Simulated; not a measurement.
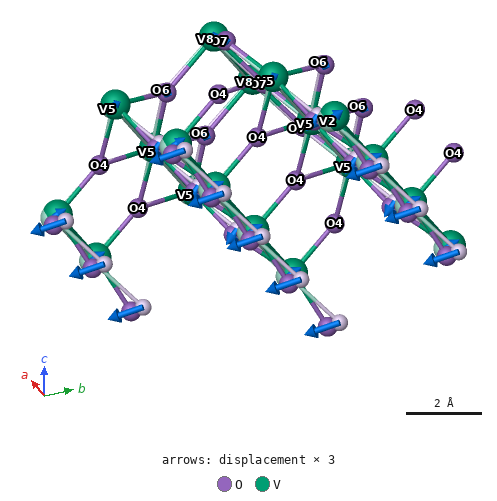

A relaxation of a slab of composition VO$_{2}$ (cut from the P4_2/mnm phase). The starting structure is drawn faded, the final one solid; blue arrows show the displacements, magnified 3 times.

A ball-and-stick model of the atoms within 5.8 Å of the atom that moves most (axes of the 2 × 2 repeat of the cell, outlined in the plane, without the vacuum (origin shifted)), seen from a free direction.

Case: (1 0 0) slab, atoms relaxed. The slab is the (1 0 0) face of VO2.

Theory: DFT PBEsol, scalar-relativistic, plane waves, PAW. Settings: plane-wave cutoff 420 eV; k-point mesh 12 × 8 × 1; occupations gaussian; smearing width 0.1 eV; collinear spin; dipole correction; atoms relaxed in a fixed cell; force threshold 0.02 eV/Å; at most 60 steps.

Atoms of which element are displaced furthest, and by how much?

Oxygen: up to 0.35 Å, against 0.14 Å for vanadium.

What did the optimiser do to the structure, and how much energy did it gain?

The largest moves relative to the structure's centre, 0.35 Å, are those of O atoms. Largest moves by element: O 0.35 Å, V 0.14 Å. The cell doesn't change. Near-neighbour distances that change, for instance: O–V 1.918 → 1.738 Å, O–V 1.904 → 1.800 Å, O–V 1.904 → 1.986 Å, O–V 1.918 → 1.965 Å. Bond angles that change, for instance: V–O–V 94.7° → 102.2°, V–O–V 94.7° → 89.8°, V–O–V 94.7° → 92.2°. After 4 accepted moves (6 points after the start) the energy has fallen by 1.614 eV per cell of the calculation. Largest force component: 4.1 eV/Å at the start, 0.014 eV/Å at the end. The line search rejected the trial step at point 3 of the run, counted from 0. 1 step only repeated the SCF at the same geometry. The run took 18 min on 2 threads of Intel(R) Xeon(R) Platinum 8259CL CPU @ 2.50GHz (Skylake/Cascade Lake), with other jobs on the host, peak memory 2 GiB.
